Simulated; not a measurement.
Run report: CaFe2As2, geometry relaxation (part 1 of 2)

The run: geometry relaxation of CaFe2As2 (I4/mmm, 5 atoms in the cell). Method and program: DFT PBEsol, scalar-relativistic, plane waves, PAW, no spin polarisation.

The structure derives from a Materials Project entry. It belongs to a series of runs on one base structure; here: volume × 0.91, shape and atoms relaxed.

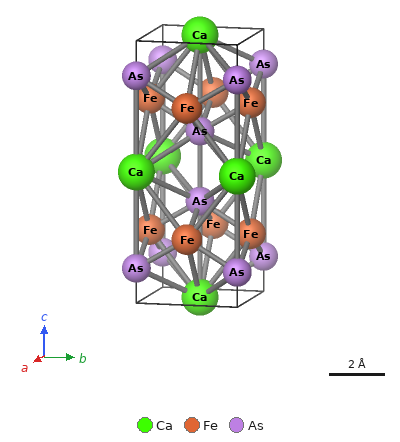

Fig. 1: The structure as given in the input (ball-and-stick view of the cell 2 times as large as that of the calculation, set on its symmetry axes, seen slightly off an axis). An atom can appear more than once, as a periodic image.

Key numbers

```csv
quantity,value
outcome,converged
space group (tolerance 0.01 Å),I4/mmm (139)
electrons treated,72
free energy,−20320.2525 eV
Fermi energy,16.056 eV
gap on the k-point mesh,none (metallic)
pressure,12.43 GPa
final volume,71.63 Å³
largest force (length of the vector) at the end,0.001 eV/Å
final cell,"a = 5.567 Å, b = 5.567 Å, c = 3.839 Å, α = 69.83°, β = 69.83°, γ = 40.33°"
hardware,"2 threads of Intel Xeon (Granite Rapids), 16 GiB of memory available, shared host"
wall time,21 s (CPU time 40 s)
peak memory,0.64 GiB
```

Remarks

The run has no spin polarisation, so a magnetic state may lie lower. The cell is under a pressure of 12.4 GPa at this level, so it is not at its equilibrium volume.

Input
```yaml
crystal:
  lattice:
    - [0.0, 2.7092170407, 4.8797077891]
    - [2.7092170407, 0.0, 4.8797077891]
    - [2.7092170407, 2.7092170407, 0.0]
  atoms:
    - { symbol: Ca, position: [0.5, 0.5, 0.5] }
    - { symbol: Fe, position: [0.25, 0.25, 0.25] }
    - { symbol: Fe, position: [0.75, 0.75, 0.75] }
    - { symbol: As, position: [0.8666872006, 0.8666872006, 0.1333127994] }
    - { symbol: As, position: [0.1333127994, 0.1333127994, 0.8666872006] }
basis:
  ecutwfc: 420
kpoints:
  mp_grid: { grid: [10, 10, 10] }
hamiltonian:
  xc: pbesol
scf:
  occupations: { method: gaussian, width: 0.1 }
output:
  forces: true
  stress: true
  eigenvalues: true
  write_density: true
  write_potential: true
  elf: true
  volumetric_format: npy
relax:
  adjacent_minimum: "off"
  f_tol: 0.01
  max_steps: 30
  cell: { stress_tol: 0.1, fix: [volume] }
```

Command:
```bash
dft run input.yaml --threads 2 --pin off --max-ram 5120MiB --backend cpu --events-out ev --progress --plain --runs-dir out
```

What the program printed
```
Engine: dft, x86_64-unknown-linux-gnu
Pseudopotentials: kind: paw
Pseudopotential: Ca, paw, valence charge 10, recommended cutoff 420 eV (normal), Ca.paw
Pseudopotential: Fe, paw, valence charge 16, recommended cutoff 420 eV (normal), Fe.paw
Pseudopotential: As, paw, valence charge 15, recommended cutoff 420 eV (normal), As.paw
Functional definition: PBEsol
  exchange = pbesol_x
  correlation = pbesol_c
Crystal: 5 atoms, lattice volume = 71.633 Å³
Basis set: ecut = 420 eV, 1397 PW (Γ), exchange–correlation on 80×80×54 points (8 copies of the dense FFT grid, shifted against one another)
Bands: 44, of which v1, the nominal top of the filled ones, is band 36 counted from 1 (35 counted from 0)
Symmetry: 16 space group operations
Space group: I4/mmm (ITA 139), of the structure as read, at distance tolerance 4.2e-5 Å
k-points: 102 of 1000
Non-local potential: Ca, projectors of the file, l = 0: 3, l = 1: 2, l = 2: 2
Non-local potential: Fe, projectors of the file, l = 0: 3, l = 1: 2, l = 2: 3, l = 3: 1
Non-local potential: As, projectors of the file, l = 0: 2, l = 1: 2, l = 2: 3, l = 3: 1
PAW form: soft (Blöchl's): semilocal exchange-correlation on the pseudo side does not see the compensation charge
PAW frozen core: Ca, regenerated for the run's functional, and the local potential with it (the file was generated under x = pbe(κ = 0.804, μ = 0.2195149727645171), c = pbe(β = 0.06672455060314922))
PAW frozen core: Fe, regenerated for the run's functional, and the local potential with it (the file was generated under x = pbe(κ = 0.804, μ = 0.2195149727645171), c = pbe(β = 0.06672455060314922))
PAW frozen core: As, regenerated for the run's functional, and the local potential with it (the file was generated under x = pbe(κ = 0.804, μ = 0.2195149727645171), c = pbe(β = 0.06672455060314922))
PAW one-centre angular grid: Ca, 110 points (default); XC on 64 Gauss nodes
PAW one-centre angular grid: Fe, 590 points (default); XC on 64 Gauss nodes
PAW one-centre angular grid: As, 590 points (default); XC on 64 Gauss nodes
Initial density: superposition of atomic densities (neutral atoms: chi_scale 0, normalization atom), corrected by the library's trained network
Initial wavefunctions: pseudopotential atomic-orbital guess
Functional: x = pbesol(κ = 0.804, μ = 0.12345679012345678), c = pbesol(β = 0.046)
SCF iter   1: F=—  HF=-20320.256923 eV  |F-HF|=—  |Δ(HF+E_count)|=         —  Δρ=1.00e-2  dr2=4.72e-2  ethr=1.77e-3  ⟨swp⟩=6.7  Hψ=17789  notcnv=0  defer=4
preconditioner: auto → Kerker (q_TF=auto, 2.731 Å⁻¹)  [metal: Δε(μ)=0.002 eV  Ē_g=10.155 eV  σ=0.100 eV  W_gap=0.01  n_scr=32 (ndim 8)  ℏωp=25.6 eV  f_vac=0.000  D(μ)=2.26/eV (n_scr^D=14)]
SCF iter   2: F=—  HF=-20320.248450 eV  |F-HF|=—  |Δ(HF+E_count)|=   8.47e-3  Δρ=5.35e-3  dr2=1.78e-2  ethr=6.55e-5  ⟨swp⟩=2.0  Hψ=6360  notcnv=0  defer=89
SCF iter   3: F=—  HF=-20320.246524 eV  |F-HF|=—  |Δ(HF+E_count)|=   1.93e-3  Δρ=1.77e-3  dr2=1.42e-3  ethr=2.47e-5  ⟨swp⟩=2.0  Hψ=5387  notcnv=0  defer=89
SCF iter   4: F=—  HF=-20320.246334 eV  |F-HF|=—  |Δ(HF+E_count)|=   1.89e-4  Δρ=4.06e-4  dr2=9.30e-5  ethr=1.97e-6  ⟨swp⟩=2.1  Hψ=5381  notcnv=0  defer=89
SCF iter   5: F=—  HF=-20320.246342 eV  |F-HF|=—  |Δ(HF+E_count)|=   7.81e-6  Δρ=1.47e-4  dr2=2.27e-5  ethr=1.29e-7  ⟨swp⟩=2.0  Hψ=7056  notcnv=0  defer=91
SCF iter   6: F=—  HF=-20320.246338 eV  |F-HF|=—  |Δ(HF+E_count)|=   3.95e-6  Δρ=4.87e-5  dr2=1.49e-6  ethr=3.15e-8  ⟨swp⟩=2.0  Hψ=6903  notcnv=0  defer=91
SCF iter   7: F=—  HF=-20320.246337 eV  |F-HF|=—  |Δ(HF+E_count)|=   1.29e-6  Δρ=3.99e-5  dr2=1.36e-6  ethr=2.06e-9  ⟨swp⟩=2.0  Hψ=7185  notcnv=0  defer=91
SCF iter   8: F=—  HF=-20320.246337 eV  |F-HF|=—  |Δ(HF+E_count)|=   1.49e-7  Δρ=1.63e-5  dr2=2.58e-7  ethr=1.89e-9  ⟨swp⟩=1.9  Hψ=4788  notcnv=0  defer=91
SCF iter   9: F=-20320.246337 eV  HF=-20320.246337 eV  |F-HF|=1.03e-8  |Δ(HF+E_count)|=   4.07e-8  Δρ=3.23e-6  dr2=1.11e-8  ethr=1.39e-10  ⟨swp⟩=11.1  Hψ=29078  notcnv=0
SCF 1 converged in 9 iterations: F = -20320.246337 eV  dr2 = 1.11e-8
  greatest PAW one-centre occupation: 1.001 electrons in one spin orbital (limit 2), on the Fe atom at site 2 (counted from 0), in its partial waves of l = 1
relax step   1: F+E_penalty+E_count = -20320.24633678 eV  Δ(F+E_penalty+E_count) = +0.000e0 eV  max|allowed force component| = 3.478e-1 eV/Å  Δτ_max = 0.0000 Å  P = +13.283 GPa  Ω = 71.633 Å³  fix = [volume]  reactions: volume +13.283 GPa  (9 SCF iters, dr2 threshold 1.00e-7 eV, accepted)
Initial density: handed on by an earlier stage of this run
Initial wavefunctions: those handed on with the density
iter 1 solved again at ethr=4.79e-7 eV; its pass at ethr=3.10e-3 eV (dr2=3.45e-4 eV) is discarded
SCF iter   1: F=—  HF=-20320.252136 eV  |F-HF|=—  |Δ(HF+E_count)|=         —  Δρ=9.28e-4  dr2=3.49e-4  ethr=4.79e-7  ⟨swp⟩=2.1  Hψ=19648  notcnv=0
preconditioner: auto → Kerker (q_TF=auto, 2.731 Å⁻¹)  [metal: Δε(μ)=0.003 eV  Ē_g=10.143 eV  σ=0.100 eV  W_gap=0.02  n_scr=32 (ndim 8)  ℏωp=25.6 eV  f_vac=0.000  D(μ)=2.22/eV (n_scr^D=14)]
SCF iter   2: F=—  HF=-20320.252089 eV  |F-HF|=—  |Δ(HF+E_count)|=   4.69e-5  Δρ=5.10e-4  dr2=1.27e-4  ethr=4.79e-7  ⟨swp⟩=1.0  Hψ=4490  notcnv=0
SCF iter   3: F=—  HF=-20320.252061 eV  |F-HF|=—  |Δ(HF+E_count)|=   2.78e-5  Δρ=1.15e-4  dr2=1.23e-5  ethr=1.76e-7  ⟨swp⟩=2.0  Hψ=6716  notcnv=0
SCF iter   4: F=—  HF=-20320.252057 eV  |F-HF|=—  |Δ(HF+E_count)|=   3.66e-6  Δρ=4.35e-5  dr2=1.62e-6  ethr=1.71e-8  ⟨swp⟩=2.0  Hψ=7194  notcnv=0
iter 5 did not close the SCF: its close was put off for the readings that it lacked (scf_convergence_deferred on its scf_iter line)
SCF iter   5: F=-20320.252057 eV  HF=-20320.252057 eV  |F-HF|=4.21e-7  |Δ(HF+E_count)|=   3.28e-7  Δρ=2.40e-5  dr2=4.43e-7  ethr=2.25e-9  ⟨swp⟩=2.0  Hψ=7133  notcnv=0
SCF iter   6: F=-20320.252057 eV  HF=-20320.252057 eV  |F-HF|=2.67e-8  |Δ(HF+E_count)|=   9.00e-8  Δρ=5.22e-6  dr2=3.30e-8  ethr=6.15e-10  ⟨swp⟩=6.1  Hψ=29812  notcnv=0
SCF 2 converged in 6 iterations: F = -20320.252057 eV  dr2 = 3.30e-8
relax step   2: F+E_penalty+E_count = -20320.25205687 eV  Δ(F+E_penalty+E_count) = -5.720e-3 eV  max|allowed force component| = 9.575e-2 eV/Å  Δτ_max = 0.0109 Å  P = +12.664 GPa  Ω = 71.633 Å³  energy of the carried Pulay correction = +8.701e-18 eV  fix = [volume]  reactions: volume +12.664 GPa  (6 SCF iters, dr2 threshold 5.00e-7 eV, accepted)
iter 1 solved again at ethr=7.03e-8 eV; its pass at ethr=3.10e-3 eV (dr2=5.06e-5 eV) is discarded
SCF iter   1: F=—  HF=-20320.252541 eV  |F-HF|=—  |Δ(HF+E_count)|=         —  Δρ=3.42e-4  dr2=5.11e-5  ethr=7.03e-8  ⟨swp⟩=2.3  Hψ=19336  notcnv=0
preconditioner: auto → Kerker (q_TF=auto, 2.731 Å⁻¹)  [metal: Δε(μ)=0.007 eV  Ē_g=10.140 eV  σ=0.100 eV  W_gap=0.04  n_scr=32 (ndim 8)  ℏωp=25.6 eV  f_vac=0.000  D(μ)=2.24/eV (n_scr^D=14)]
SCF iter   2: F=—  HF=-20320.252539 eV  |F-HF|=—  |Δ(HF+E_count)|=   1.63e-6  Δρ=1.96e-4  dr2=2.01e-5  ethr=7.03e-8  ⟨swp⟩=1.0  Hψ=4489  notcnv=0
SCF iter   3: F=—  HF=-20320.252535 eV  |F-HF|=—  |Δ(HF+E_count)|=   4.57e-6  Δρ=3.91e-5  dr2=1.50e-6  ethr=2.79e-8  ⟨swp⟩=2.0  Hψ=6886  notcnv=0
iter 4 did not close the SCF: its close was put off for the readings that it lacked (scf_convergence_deferred on its scf_iter line)
SCF iter   4: F=-20320.252534 eV  HF=-20320.252534 eV  |F-HF|=1.15e-7  |Δ(HF+E_count)|=   4.61e-7  Δρ=1.77e-5  dr2=2.58e-7  ethr=2.09e-9  ⟨swp⟩=2.0  Hψ=7177  notcnv=0
iter 5 did not close the SCF: its close was put off for the readings that it lacked (scf_convergence_deferred on its scf_iter line)
SCF iter   5: F=-20320.252534 eV  HF=-20320.252534 eV  |F-HF|=6.04e-8  |Δ(HF+E_count)|=   5.28e-8  Δρ=9.45e-6  dr2=6.64e-8  ethr=3.59e-10  ⟨swp⟩=2.0  Hψ=7207  notcnv=0
SCF iter   6: F=-20320.252534 eV  HF=-20320.252534 eV  |F-HF|=4.36e-9  |Δ(HF+E_count)|=   8.63e-9  Δρ=1.95e-6  dr2=4.47e-9  ethr=9.23e-11  ⟨swp⟩=5.6  Hψ=26869  notcnv=0
SCF 3 converged in 6 iterations: F = -20320.252534 eV  dr2 = 4.47e-9
relax step   3: F+E_penalty+E_count = -20320.25253438 eV  Δ(F+E_penalty+E_count) = -4.775e-4 eV  max|allowed force component| = 1.337e-3 eV/Å  Δτ_max = 0.0041 Å  P = +12.435 GPa  Ω = 71.633 Å³  energy of the carried Pulay correction = -4.350e-18 eV  fix = [volume]  reactions: volume +12.435 GPa  (6 SCF iters, dr2 threshold 5.00e-7 eV, accepted)
Initial wavefunctions: pseudopotential atomic-orbital guess (no wavefunctions were taken with the density)
iter 1 solved again at ethr=8.08e-6 eV; its pass at ethr=3.10e-3 eV (dr2=5.82e-3 eV) is discarded
SCF iter   1: F=—  HF=-20320.252512 eV  |F-HF|=—  |Δ(HF+E_count)|=         —  Δρ=1.76e-4  dr2=4.89e-7  ethr=8.08e-6  ⟨swp⟩=2.0  Hψ=24193  notcnv=0
eigensolver tolerance schedule: the retry pair's looser diagonalisation over-reported the residual by 11905.22 of it (diagonalisation noise at an unbounded share of the residual, at the tolerance the schedule requests for it); recorded, not acted on — ethr = c·dr2/N_el stays at c = 1.0e-1
SCF iter   2: F=—  HF=-20320.252532 eV  |F-HF|=—  |Δ(HF+E_count)|=   2.00e-5  Δρ=8.95e-5  dr2=1.24e-7  ethr=6.79e-10  ⟨swp⟩=3.0  Hψ=11036  notcnv=0
SCF iter   3: F=—  HF=-20320.252536 eV  |F-HF|=—  |Δ(HF+E_count)|=   3.60e-6  Δρ=9.63e-6  dr2=5.82e-9  ethr=1.73e-10  ⟨swp⟩=2.0  Hψ=5508  notcnv=0
SCF iter   4: F=—  HF=-20320.252536 eV  |F-HF|=—  |Δ(HF+E_count)|=   3.09e-8  Δρ=1.32e-6  dr2=7.75e-10  ethr=8.09e-12  ⟨swp⟩=2.0  Hψ=7233  notcnv=0
SCF iter   5: F=—  HF=-20320.252536 eV  |F-HF|=—  |Δ(HF+E_count)|=  1.60e-10  Δρ=5.50e-7  dr2=2.10e-10  ethr=1.08e-12  ⟨swp⟩=2.7  Hψ=7507  notcnv=0
SCF iter   6: F=-20320.252536 eV  HF=-20320.252536 eV  |F-HF|=2.91e-11  |Δ(HF+E_count)|=  5.82e-11  Δρ=1.65e-7  dr2=4.06e-11  ethr=1.00e-12  ⟨swp⟩=5.2  Hψ=19405  notcnv=0
SCF 4 converged in 6 iterations: F = -20320.252536 eV  dr2 = 4.06e-11
relax step   4: F+E_penalty+E_count = -20320.25253599 eV  Δ(F+E_penalty+E_count) = -1.612e-6 eV  max|allowed force component| = 1.353e-3 eV/Å  Δτ_max = 0.0000 Å  P = +12.434 GPa  Ω = 71.633 Å³  fix = [volume]  reactions: volume +12.434 GPa  stress off target by 5.92e-3 GPa on what of the cell is left free  SCF on the basis re-selected at this cell (its energy is not comparable with the rows above)  (6 SCF iters)
```

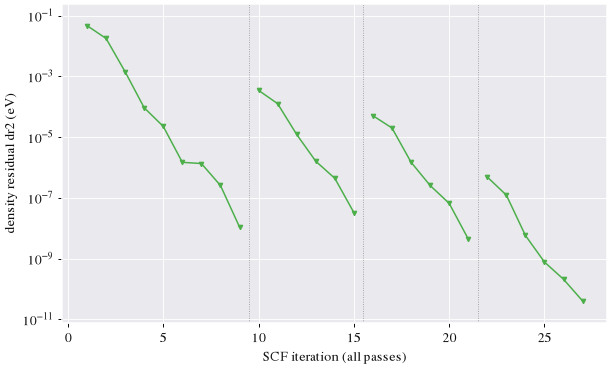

Fig. 2: Convergence of the self-consistent field: density residual dr2 against the SCF iteration. The dotted lines part the SCF passes of the relaxation: geometry steps, rejected trials and re-solves on a re-selected basis. The passes take 9, 6, 6 and 6 iterations.
